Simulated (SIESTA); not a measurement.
## Energy of Cu along an even scaling of the cell

System: Cu (2 atoms in the cell).
Method: Kohn-Sham DFT of a periodic cell, PBEsol, PseudoDojo 0.4 standard, converted to PSML, no spin polarisation (SIESTA 5.4.2).

The 7 runs differ only in the geometry, by an even scaling of the cell at fixed fractional positions. The structure derives from a Materials Project entry.

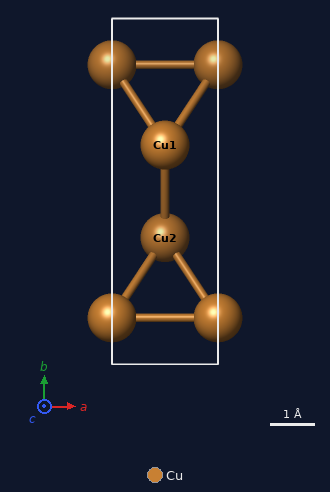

Figure 1. The structure of run 4 (ball-and-stick view of the cell 2 times as large as that of the calculation, set on its symmetry axes, along the c axis; atoms are numbered from 1 in the order of the input). An atom can appear more than once, as a periodic image.

**Input of run 4**
```
SystemName                      Cu
SystemLabel                     Cu
NumberOfSpecies                 1
NumberOfAtoms                   2
%block ChemicalSpeciesLabel
  1  29 Cu
%endblock ChemicalSpeciesLabel

LatticeConstant                 1.0 Ang
%block LatticeVectors
     1.2184636900    -3.9763780104     0.0000000000
     1.2184636900     3.9763780104     0.0000000000
     0.0000000000     0.0000000000     2.4754955235
%endblock LatticeVectors
AtomicCoordinatesFormat         Fractional
%block AtomicCoordinatesAndAtomicSpecies
     0.8661333500     0.1338666500     0.7500000000  1  Cu
     0.1338666500     0.8661333500     0.2500000000  1  Cu
%endblock AtomicCoordinatesAndAtomicSpecies

%block kgrid.MonkhorstPack
   11   0   0  0.0
    0  11   0  0.0
    0   0  11  0.0
%endblock kgrid.MonkhorstPack
XC.Functional                   GGA
XC.Authors                      PBEsol
PAO.BasisSize                   DZP
PAO.EnergyShift                 0.003 Ry
Mesh.Cutoff                     800 Ry
OccupationFunction              FD
ElectronicTemperature           0.05 eV
MaxSCFIterations                120
SCF.MustConverge                false
SCF.Mixer.Method                Pulay
SCF.Mixer.Weight                0.25
SCF.Mixer.History               8
SCF.DM.Tolerance                5.0e-05
SCF.H.Tolerance                 1.0e-03 eV
WriteForces                     true
Charge.Mulliken                 end
%block PAO.Basis
  Cu 5
  n=3 0 2
    2.374 0.000
  n=4 0 2
    7.224 0.000
  n=3 1 2
    2.662 0.000
  n=4 1 1
    7.224
  n=3 2 2
    4.908 0.000
%endblock PAO.Basis
```

Command:
```bash
siesta < Cu.fdf > Cu.out 2>&1
```

Run 3 differs from it as follows:
```diff
-     1.2184636900    -3.9763780104     0.0000000000
-     1.2184636900     3.9763780104     0.0000000000
-     0.0000000000     0.0000000000     2.4754955235
+     1.2102858349    -3.9496901055     0.0000000000
+     1.2102858349     3.9496901055     0.0000000000
+     0.0000000000     0.0000000000     2.4588809590
```

**Results, with one run withheld**

| run | volume per atom (Å³) | free energy per atom, from the lowest run given (meV) | pressure (GPa) |
| --- | --- | --- | --- |
| 1 | 11.274 | 14.38 | 9.02 |
| 2 | 11.514 | 4.17 | 4.76 |
| 3 | 11.754 | ? | ? |
| 4 | 11.994 | 0.00 | −1.84 |
| 5 | 12.234 | 5.13 | −4.92 |
| 6 | 12.474 | 14.39 | −7.33 |
| 7 | 12.714 | 27.01 | −9.47 |

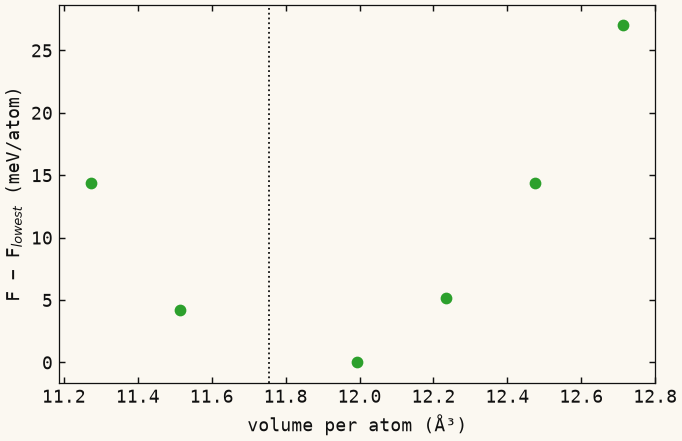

Figure 2. Free energy per atom of the runs given; the dotted line marks run 3.

What should run 3 give?

A cubic polynomial in V^(−2/3) (the Birch–Murnaghan form), fitted to the 6 runs given, misses them by at most 0.10 meV per atom. With x = V^(−2/3) − 0.19062 Å⁻², it reads F = 0.34816 − 1301.6 x + 3.5765e+05 x² + 6.3371e+05 x³ (meV per atom). At run 3 it gives −0.47 meV per atom, and the run itself gives −0.34. The slope of the fit gives a pressure −dF/dV of 1.28 GPa there, and the run prints 1.38 GPa. The two needn't agree exactly: the fit is approximate, and the printed stress carries an error of its own. The fit has its minimum at 11.846 Å³ per atom, where V d²F/dV² gives 161 GPa. Cell shape and fractional positions are held, so this is the stiffness under even scaling; the relaxed bulk modulus wasn't computed.

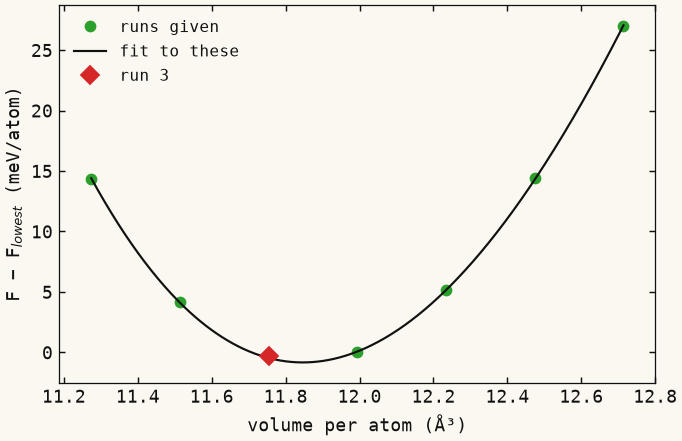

Figure 3. The fit and the withheld run.

**Some lines of the output (run 3)**
```
[...]
outcell: Cell volume (Ang**3)        :     23.5082
stepf: Fermi-Dirac step function
siesta: Etot    =    -10294.918059
siesta: FreeEng =    -10294.929942
        iscf     Eharris(eV)        E_KS(eV)     FreeEng(eV)     dDmax    Ef(eV) dHmax(eV)
siesta: E_KS(eV) =           -10309.6900
siesta: E_KS - E_eggbox =    -10309.6900
siesta: Etot    =    -10309.690021
siesta: FreeEng =    -10309.694010
siesta:         Fermi =      -2.461311
siesta: Cell volume =         23.508151 Ang**3
    Orbital volume contribution        =           1.616866 eV
```

Notes: Points of doubt noted for this run: mulliken charges of long orbitals. With a small basis of atomic orbitals these values can differ much from converged plane-wave results.

Time and hardware: 7 timed runs behind this (PBEsol single point; inputs of 2 atoms) took 80 s to 1.8 min of wall time each (median 94 s), on one thread of Arm Neoverse V2. Launch command of the longest: `siesta Cu.fdf > Cu.out 2>&1`. The hosts were shared with other jobs.
